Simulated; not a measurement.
# Fermi surface of ZrAl (Cmcm)

```xyz
4
Lattice="1.6893 -5.4478 0.0000 1.6893 5.4478 0.0000 0.0000 0.0000 4.2631" Properties=species:S:1:pos:R:3 pbc="T T T"
Zr    1.6893    3.7119    3.1973
Zr    1.6893   -3.7119    1.0658
Al    1.6893    0.7766    3.1973
Al    1.6893   -0.7766    1.0658
```

Computed with an electronic-structure code, DFT PBE, scalar-relativistic, plane waves, PAW; levels and slopes on a dense k mesh at the converged density. No spin polarisation. Mesh 20×20×16, interpolated with the band slopes. Unrelaxed database geometry. The cell comes from a database of computed structures, not from a measurement.

### 1. The sheets

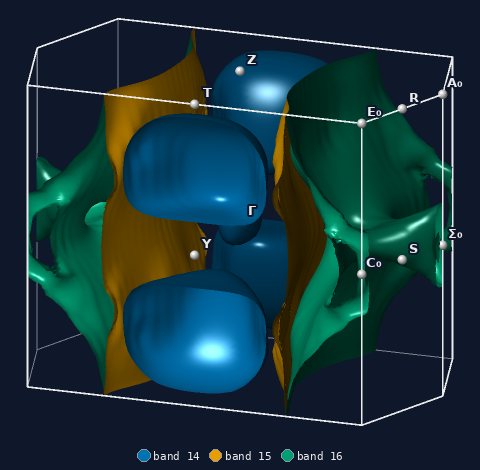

Fermi surface of this crystal. Each colour is one band. The brighter face of a sheet looks towards empty states.

> Describe the Fermi surface sheet by sheet.

Three bands cross the Fermi level.

Band 14: two hole pockets on the T–Y line (each 4.4 % of the zone) and one hole pocket centred at Γ (0.21 % of the zone).
Band 15: open, warped sheets that part slabs of filled states from slabs of empty ones.
Band 16: an open sheet between a empty part that runs through the repeated zones in all directions and a filled one that does so in two.
A pocket cut by a face of the zone is counted once with the part on the opposite face.
The shape of the surface of band 16 changes its kind within 0.03 eV of this level, so small parts may appear, vanish, join or separate.

### 2. Speeds

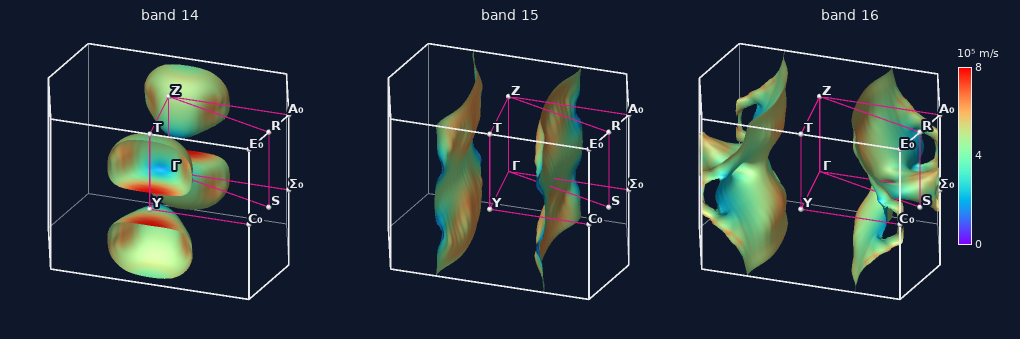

Fermi surface of this crystal, coloured by the Fermi speed.

> How fast are the electrons on each sheet?

Band 14: 1.8 to 7.3 × 10⁵ m/s over most of the sheet, 4.1 × 10⁵ m/s on average over states. Band 15: 2.4 to 6.2 × 10⁵ m/s over most of the sheet, 4.4 × 10⁵ m/s on average over states. Band 16: 2.4 to 6.0 × 10⁵ m/s over most of the sheet, 4.3 × 10⁵ m/s on average over states.

> Which of these bands adds most to the density of states at the Fermi level?

Band 16, with 1.1 of 2.6 states/eV per cell.

### 3. Cuts and bands

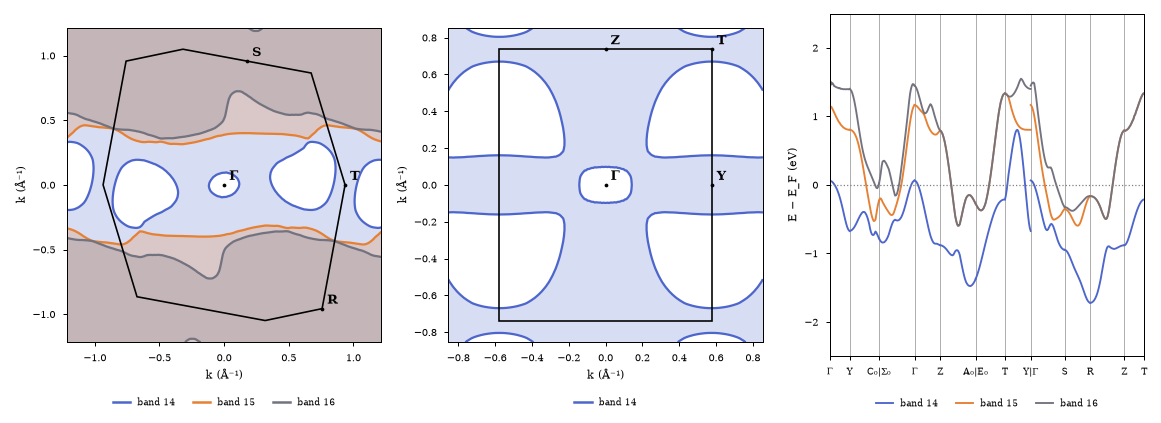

This crystal: cuts through the Fermi surface in the plane through Γ, T and S and the plane through Γ, Y and T, filled states shaded, and the bands that cross the Fermi level.

> Give each band's level at the labelled points, in eV from the Fermi level.

```csv
band,Γ,Y,T,Z,S,R
band 14,+0.06,−0.67,−0.21,−0.88,−0.95,−1.72
band 15,+1.17,+0.80,+1.33,+0.79,−0.35,−0.16
band 16,+1.45,+1.40,+1.33,+0.79,−0.32,−0.16
```

Negative values are filled states.

Spin-orbit coupling is left out; with Zr it can split, shift or remove sheets. Necks and pockets thinner than about two mesh steps aren't resolved, so separate pockets may in truth be joined.

Cost: 98 s on 1 thread of Arm Neoverse V1 (shared host), peak memory 0.99 GiB.
